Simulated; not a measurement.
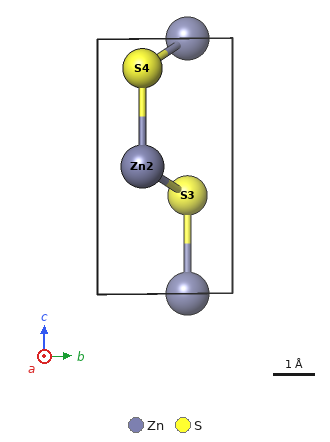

**Figure 1.** The input geometry (ball-and-stick view of the cell of the calculation, along the a axis; atoms are numbered from 1 in the order of the input). Near neighbours in the crystal (not all of them lie inside the picture): Zn has 4 S at 2.30 to 2.40 Å; S has 4 Zn at 2.30 to 2.40 Å.

# ZnS: band-structure calculation

- system: ZnS (P1, 4 atoms in the cell)
- method: DFT, PBE, all-electron LAPW, scalar-relativistic, no spin polarisation

The structure derives from an entry of the Crystallography Open Database. It belongs to a series of runs on one base structure; here: equal xy, yz and zx shear strains of +1 %. Figures and captions count atoms from 1; the log counts them from 0 in places.

## Input file
```yaml
crystal:
  lattice:
    - [3.8109987816, 0.0190549939, 0.0190549939]
    - [-1.888997282, 3.2908942616, 0.0069746118]
    - [0.03117, 0.03117, 6.234]
  atoms:
    - { symbol: Zn, position: [0.3333333333, 0.6666666667, 0.0] }
    - { symbol: Zn, position: [0.6666666667, 0.3333333333, 0.5] }
    - { symbol: S, position: [0.3333333333, 0.6666666667, 0.385] }
    - { symbol: S, position: [0.6666666667, 0.3333333333, 0.885] }
kpoints:
  mp_grid: { grid: [8, 8, 5] }
  band_path:
    path:
      - [0.0, 0.0, 0.0]
      - [0.0, -0.5, 0.0]
      - [0.0, 0.0, 0.5]
      - [0.0, 0.0, 0.0]
      - [-0.5, 0.0, 0.0]
      - [-0.5, 0.5, -0.5]
      - [0.0, 0.0, 0.0]
      - [-0.5, 0.0, -0.5]
      - [-0.5, 0.5, 0.0]
    npoints: 5
scf:
  occupations: { method: fermi_dirac, width: 0.03 }
hamiltonian:
  xc: pbe
  pseudopotentials: { kind: all_electron, lapw: { basis_error: 0.001 } }
output:
  forces: true
  stress: true
  eigenvalues: true
```

Launched with:
```bash
dft run input.yaml --threads 1 --pin off --max-ram 4096MiB --backend cpu --events-out ev --progress --plain --runs-dir out
```

## Output
```
LAPW: plane waves up to 8.755 Å⁻¹, error target 1.0e-3 eV per atom; small_component_spin mean_spin; S in spheres of 1.023 Å, 14 of its electrons in bands, Dirac shells []; Zn in spheres of 1.280 Å, 20 of its electrons in bands, Dirac shells [] (how accurate: hamiltonian.pseudopotentials.lapw.basis_error, Limitations)
Engine: dft, x86_64-unknown-linux-gnu
Pseudopotentials: kind: all_electron
Pseudopotential: Zn, LAPW, valence charge 20, lapw/all_electron/scalar/gaussian/Zn, Koelling and Harmon's equation, gaussian nucleus
Pseudopotential: S, LAPW, valence charge 14, lapw/all_electron/scalar/gaussian/S, Koelling and Harmon's equation, gaussian nucleus
Functional definition: PBE
  parameter kappa = 0.804
  parameter beta = 0.06672455060314922
  exchange = pbe_x(kappa = kappa, mu = beta*pi^2/3)
  correlation = pbe_c(beta = beta)
Crystal: 4 atoms, lattice volume = 78.405 Å³
Basis set: ecut = 292.0231555159021 eV, 897 PW (Γ), exchange–correlation at level 2
Bands: 41, of which v1, the nominal top of the filled ones, is band 34 counted from 1 (33 counted from 0)
Symmetry: 1 space group operations
Space group: P1 (ITA 1), of the structure as read, at distance tolerance 4.3e-5 Å
k-points: 162 of 320 (time reversal used)
Non-local potential: Zn, projectors of the file, none
Non-local potential: S, projectors of the file, none
Initial density: superposition of atomic densities (chi_scale 0.1, normalization cell, long waves kept (reshape's long-wave potential 0.00 eV rms))
Initial wavefunctions: plane waves of lowest kinetic energy (no species holds an atomic orbital)
Functional: x = pbe(κ = 0.804, μ = 0.2195149727645171), c = pbe(β = 0.06672455060314922)
iter 1 solved again at ethr=3.13e-3 eV; its pass at ethr=1.00e-1 eV (dr2=2.13e0 eV) is discarded
SCF iter   1: F=—  HF=-119475.485785 eV  |F-HF|=—  |Δ(HF+E_count)|=         —  Δρ=4.09e-2  dr2=2.13e0  ethr=3.13e-3  ⟨swp⟩=2.0  Hψ=45100  notcnv=0
preconditioner: auto → Resta (q_TF=auto, 2.664 Å⁻¹)  ε∞=6.0  [insulator: Δε(μ)=2.478 eV  Ē_g=11.275 eV  σ=0.030 eV  W_gap=1.00  n_scr=22 (ndim 8)  ℏωp=25.2 eV  f_vac=0.102  D(μ)=0.00/eV (n_scr^D=0)  ε∞_Penn≈6.0]
SCF iter   2: F=—  HF=-119474.788955 eV  |F-HF|=—  |Δ(HF+E_count)|=   6.97e-1  Δρ=1.87e-2  dr2=3.95e-1  ethr=3.13e-3  ⟨swp⟩=2.7  Hψ=19464  notcnv=0
SCF iter   3: F=—  HF=-119474.688859 eV  |F-HF|=—  |Δ(HF+E_count)|=   1.00e-1  Δρ=1.27e-2  dr2=1.86e-1  ethr=5.81e-4  ⟨swp⟩=2.0  Hψ=19278  notcnv=0
SCF iter   4: F=—  HF=-119474.612015 eV  |F-HF|=—  |Δ(HF+E_count)|=   7.68e-2  Δρ=5.55e-3  dr2=2.91e-2  ethr=2.73e-4  ⟨swp⟩=2.3  Hψ=19339  notcnv=0
iter 5 solved again at ethr=2.05e-6 eV; its pass at ethr=4.29e-5 eV (dr2=1.40e-3 eV) is discarded
SCF iter   5: F=—  HF=-119474.619262 eV  |F-HF|=—  |Δ(HF+E_count)|=         —  Δρ=1.16e-3  dr2=1.39e-3  ethr=2.05e-6  ⟨swp⟩=2.0  Hψ=32898  notcnv=0
the basis was enlarged: its passes take 342.7 KiB over the memory plan, 1 of 1 planned eigensolver slots
SCF iter   6: F=—  HF=-119474.620942 eV  |F-HF|=—  |Δ(HF+E_count)|=   1.68e-3  Δρ=4.16e-4  dr2=2.14e-4  ethr=2.05e-6  ⟨swp⟩=3.0  Hψ=19690  notcnv=0
SCF iter   7: F=—  HF=-119474.621411 eV  |F-HF|=—  |Δ(HF+E_count)|=   4.69e-4  Δρ=9.59e-5  dr2=1.20e-5  ethr=3.14e-7  ⟨swp⟩=3.0  Hψ=20531  notcnv=0
SCF iter   8: F=—  HF=-119474.621442 eV  |F-HF|=—  |Δ(HF+E_count)|=   3.13e-5  Δρ=2.79e-5  dr2=9.08e-7  ethr=1.76e-8  ⟨swp⟩=3.0  Hψ=20278  notcnv=0
SCF iter   9: F=—  HF=-119474.621443 eV  |F-HF|=—  |Δ(HF+E_count)|=   9.52e-7  Δρ=1.73e-5  dr2=3.53e-7  ethr=1.34e-9  ⟨swp⟩=3.0  Hψ=20583  notcnv=0
SCF iter  10: F=-119474.621442 eV  HF=-119474.621442 eV  |F-HF|=2.69e-9  |Δ(HF+E_count)|=   7.88e-7  Δρ=4.74e-6  dr2=2.16e-8  ethr=5.19e-10  ⟨swp⟩=3.0  Hψ=20847  notcnv=0
SCF 1 converged in 10 iterations: F = -119474.621442 eV  dr2 = 2.16e-8
```

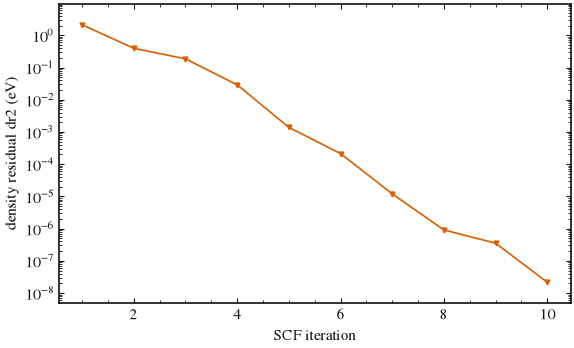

**Figure 2.** Convergence of the self-consistent field: density residual dr2 against the SCF iteration. The residual falls at every step.

```
NSCF: frozen V_eff on 41 k-points
SCF converged after 10 iterations
Free energy (F): -119474.621442 eV
Harris-Foulkes:  -119474.621442 eV  (|F-HF|=2.69e-9)
Internal energy: -119474.621442 eV  (E = F + TS)
E sigma→0 (E₀):  -119474.621442 eV
Fermi energy:    8.543749 eV
--- Per-component energies (eV) ---
  E_band       = -3755.344216
  E_kinetic    = 121370.564511
  E_xc         = -5298.236791
  E_electrostatic = -235546.949162  (all electrons and nuclei)
  E_smearing   = -0.000000  (= −TS)
  E_closure    = 0.000000  (closes the sum)
  E_atoms      = -119460.994694  (free atoms, spherical and without spin; not in F)
  Σ components = -119474.621442   (vs F -119474.621442, Δ=0.00e0)
  Basis errors (estimates in eV, not in F): energy 4.5e-4 per atom: plane waves 4.1e-4 (2.4e-4 summed), levels above the bands 1.6e-93, relativity 3.7e-9, radial functions 4.0e-5, core shells 1.5e-10; eigenvalues (radial functions only) 1.4e-6; not estimated: angular momenta, meshes, grids; target (lapw.basis_error) 1.0e-3; muffin-tin radii S 1.023 Å, Zn 1.280 Å
--- Forces (eV/Å), atoms counted from 1 ---
  atom   1  Zn    -0.09438932    -0.03672425     0.32105631
  atom   2  Zn     0.01883888    -0.03872026     0.31947792
  atom   3  S     -0.03308041     0.03873722    -0.31889233
  atom   4  S      0.10863078     0.03670714    -0.32165343
  max |Σ_I F_I| component: 1.15e-5 eV/Å
--- Stress (GPa, compression-positive) ---
        3.038652      -0.590512      -0.361403
       -0.590512       3.034485      -0.361220
       -0.361403      -0.361220       1.005066
  P = ⅓ Tr σ = 2.3594 GPa (23.594 kbar)
--- Band table (eV; the first three rows and the last of 162) ---
  k-point 0: bands = ["-197.2553", "-197.2550", "-142.0302", "-142.0298", "-142.0285", "-142.0278", "-142.0223", "-142.0219", "-117.4718", "-117.4711", "-71.6445", "-71.6442", "-71.6403", "-71.6401", "-71.6385", "-71.6368", "-5.7933", "-4.8695", "1.0327", "1.0355", "1.0970", "1.0994", "1.1100", "1.5144", "1.5159", "1.5945", "1.5952", "1.7551", "2.2390", "6.5266", "6.5615", "7.3562", "7.4072", "7.4162", "9.6496", "10.3955", "13.6317", "13.7298", "13.9846", "14.9296", "15.0447"]
  k-point 1: bands = ["-197.2553", "-197.2550", "-142.0302", "-142.0298", "-142.0285", "-142.0278", "-142.0223", "-142.0219", "-117.4718", "-117.4711", "-71.6445", "-71.6442", "-71.6403", "-71.6401", "-71.6385", "-71.6368", "-5.7172", "-4.9728", "1.0364", "1.0389", "1.0890", "1.0910", "1.1049", "1.4268", "1.5242", "1.5255", "1.5896", "1.5898", "2.8881", "6.5992", "6.6272", "6.6425", "7.2849", "7.3199", "10.3025", "10.5024", "13.6660", "13.7379", "13.7837", "14.7066", "14.8200"]
  k-point 2: bands = ["-197.2553", "-197.2550", "-142.0302", "-142.0298", "-142.0285", "-142.0278", "-142.0223", "-142.0219", "-117.4718", "-117.4711", "-71.6445", "-71.6442", "-71.6403", "-71.6401", "-71.6385", "-71.6368", "-5.5079", "-5.2253", "1.0481", "1.0498", "1.0707", "1.0719", "1.1114", "1.1905", "1.5473", "1.5481", "1.5726", "1.5728", "4.0040", "5.3123", "6.8016", "6.8367", "7.0641", "7.0994", "10.7789", "10.9255", "13.7637", "13.8956", "13.9868", "14.2623", "14.3725"]
  k-point 161: bands = ["-197.2553", "-197.2550", "-142.0302", "-142.0298", "-142.0285", "-142.0278", "-142.0223", "-142.0219", "-117.4718", "-117.4711", "-71.6444", "-71.6442", "-71.6404", "-71.6403", "-71.6386", "-71.6369", "-4.7261", "-4.6285", "1.0596", "1.1085", "1.2343", "1.2866", "1.3855", "1.4104", "1.5827", "1.5987", "1.7459", "1.7703", "2.4255", "2.6503", "5.5024", "5.5286", "5.8975", "6.1010", "10.8026", "11.1634", "12.5666", "12.7536", "15.6743", "16.1415", "16.9350"]
```

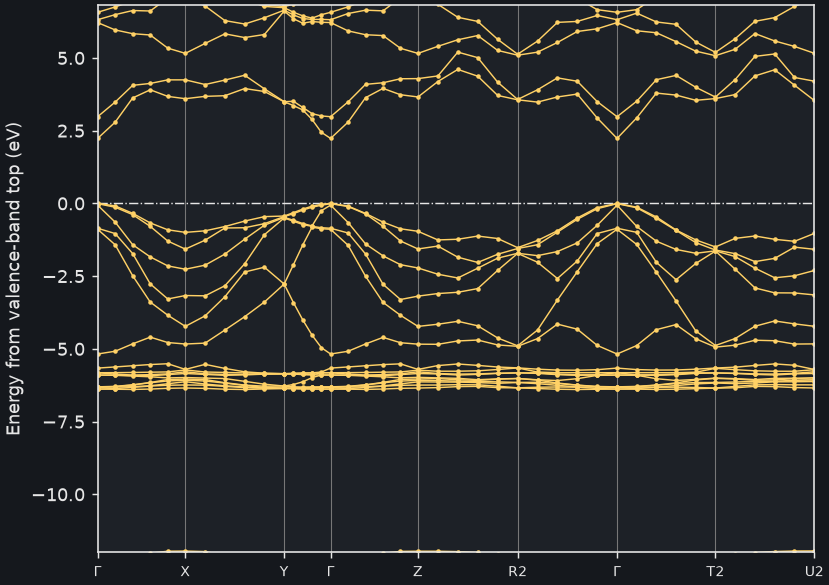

**Figure 3.** Band structure along Γ–X–Y–Γ–Z–R2–Γ–T2–U2, with energies from the valence-band top. There is a gap of 2.23 eV on this path, direct, at Γ.

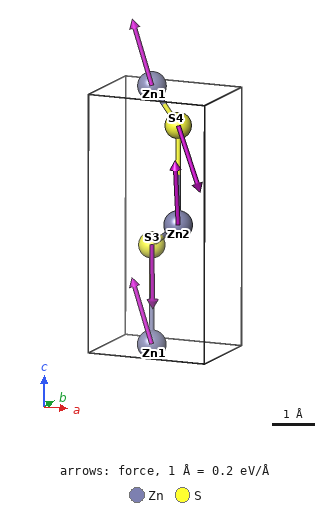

**Figure 4.** Forces on the atoms as pink arrows (ball-and-stick view of the cell of the calculation, seen slightly off an axis; atoms are numbered from 1 in the order of the input). The largest act on S4 (0.34 eV/Å); Zn1 (0.34 eV/Å); S3 (0.32 eV/Å); Zn2 (0.32 eV/Å). The geometry is not a stationary point of this energy.

## Summary

```json
{"quantity": "outcome", "value": "converged"}
{"quantity": "space group (tolerance 0.01 Å)", "value": "P1 (1)"}
{"quantity": "electrons in bands (core shells apart)", "value": "68"}
{"quantity": "free energy", "value": "−119474.6214 eV"}
{"quantity": "Fermi energy", "value": "8.544 eV"}
{"quantity": "gap on the k-point mesh", "value": "2.23 eV"}
{"quantity": "pressure", "value": "2.36 GPa"}
{"quantity": "largest force (length of the vector)", "value": "0.341 eV/Å"}
{"quantity": "hardware", "value": "1 thread of Intel Xeon (Granite Rapids), 64 GiB of memory available, shared host"}
{"quantity": "wall time", "value": "2 min"}
{"quantity": "peak memory", "value": "0.99 GiB"}
```
